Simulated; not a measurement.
```yaml
crystal:
  lattice:
    - [4.30449, 0.00000, 0.00000]
    - [0.00000, 10.54380, 0.00000]
    - [0.00000, 0.00000, 24.94079]
  atoms:
    - { symbol: In, position: [0.50000, 0.60040, 0.34394] }
    - { symbol: As, position: [0.50000, 0.41053, 0.28590] }
    - { symbol: In, position: [0.00000, 0.32647, 0.34199] }
    - { symbol: As, position: [0.00000, 0.07897, 0.33617] }
    - { symbol: In, position: [0.50000, 0.03897, 0.39333] }
    - { symbol: As, position: [0.50000, 0.77818, 0.41177] }
    - { symbol: In, position: [0.00000, 0.67598, 0.45878] }
    - { symbol: As, position: [0.00000, 0.42660, 0.44345] }
    - { symbol: In, position: [0.50000, 0.34458, 0.49477] }
    - { symbol: As, position: [0.50000, 0.09319, 0.49854] }
    - { symbol: In, position: [0.00000, 0.00643, 0.54795] }
    - { symbol: As, position: [0.00000, 0.75693, 0.55752] }
    - { symbol: In, position: [0.50000, 0.68902, 0.61326] }
    - { symbol: As, position: [0.50000, 0.43688, 0.59613] }
    - { symbol: In, position: [0.00000, 0.31826, 0.62480] }
    - { symbol: As, position: [0.00000, 0.08249, 0.65285] }
    - { symbol: In, position: [0.50000, 0.95522, 0.68334] }
    - { symbol: As, position: [0.50000, 0.73089, 0.71551] }
```

Computed with DFT PBEsol, scalar-relativistic, plane waves, PAW.

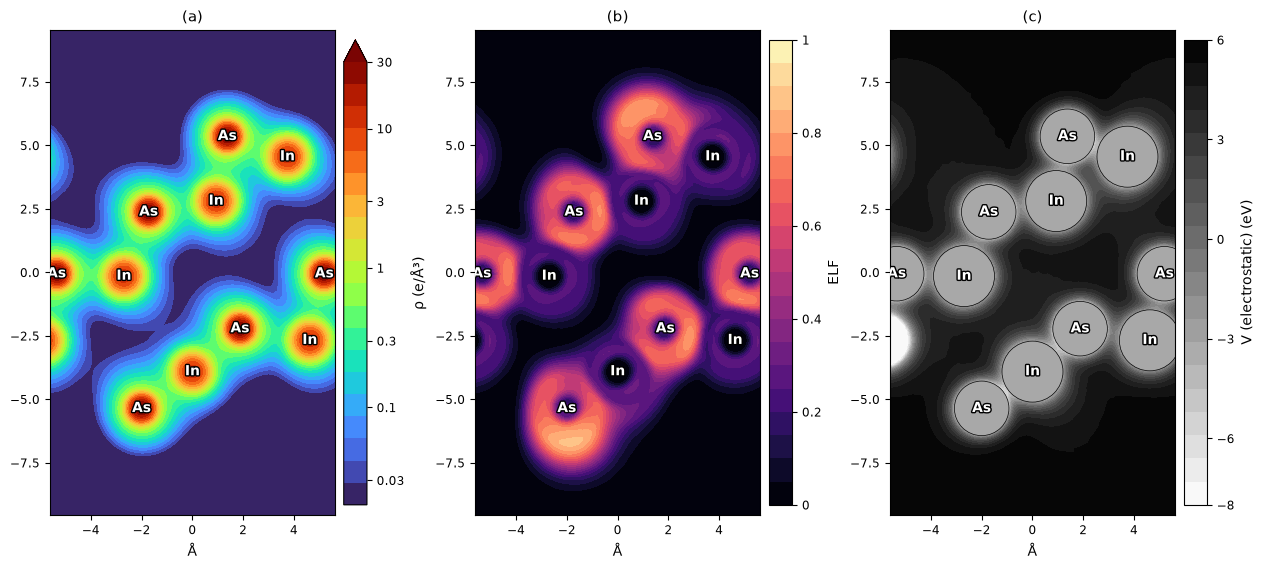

InAs (slab). (a) valence charge density (pseudo); (b) electron localisation function; (c) electrostatic potential energy of an electron on the (100) plane of the calculation cell, a cut from vacuum to vacuum. Grey discs cover the atomic cores in the potential map.

Core electrons are frozen (PAW), and the valence fields are smoothed inside the atomic spheres.

Q: What do the fields say about this system?

A: Atoms in the plane: In and As. In–As (2.47 Å): ρ at the midpoint is about 0.52 e/Å³; the ELF is about 0.50 at the midpoint. In–As (2.53 Å): ρ at the midpoint is about 0.48 e/Å³; the ELF is about 0.55 at the midpoint. In–As (2.59 Å): ρ is about 0.43 e/Å³ halfway; the ELF is about 0.50 at the midpoint. In–As (2.65 Å): ρ is about 0.39 e/Å³ halfway; the ELF is about 0.55 at the midpoint. In–As (2.69 Å): the density is about 0.37 e/Å³ at the midpoint; the ELF peaks at about 0.75 between the atoms. The density dies away to nearly zero in the vacuum. The ELF also peaks beside As, away from the bonds: lone-pair regions. Outside the cores the potential energy rises away from the atoms and is highest in the vacuum; its zero is arbitrary.

Time and hardware: the PBEsol relaxation behind this (18 atoms in its input) took 30 min of wall time on 2 threads of Intel Xeon Platinum 8259CL (Skylake/Cascade Lake), with a peak memory of 3.2 GiB. Launch command: `dft run input.yaml --threads 2 --pin off --max-ram 5120MiB --backend cpu --events-out ev --progress --plain --runs-dir out`. The host was shared, so the time is rough. The program was a development build.
